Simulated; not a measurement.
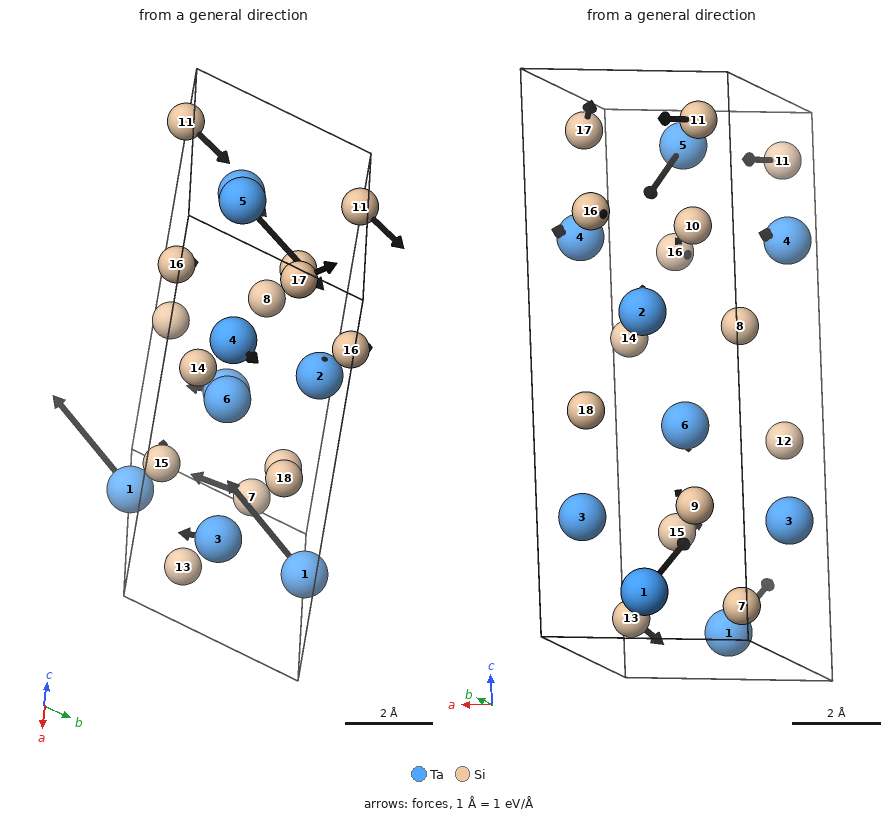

Crystal structure, spheres-only style, seen from two general directions. The edges of the simulation cell are marked. The arrows are the computed forces on the atoms.

System: TaSi2. The numbers come from an electronic-structure code, DFT PBEsol, scalar-relativistic, plane waves, PAW, using an energy cutoff of 420 eV, the zone sampled with 9×9×3 points, Gaussian smearing of 0.15 eV, no spin polarisation.

Q: Could this be the end point of a relaxation?

A: No. The atoms still feel forces of up to about 2.3 eV/Å, far above a usual threshold of 0.01 to 0.03 eV/Å.

Q: Which atom has the biggest force on it?

A: Ta1 and Ta5, about 2.3 eV/Å.

The structure was taken from a structure as deposited in the Crystallography Open Database. The cell was then strained or its atoms displaced on purpose. It went into a calculation with the program.

Run time: the PBEsol single point behind this (18 atoms in its input) needed 74 s of wall time on 2 threads of Arm Neoverse V1, with a peak memory of 1.2 GiB. The host was shared, and the program was a development build.
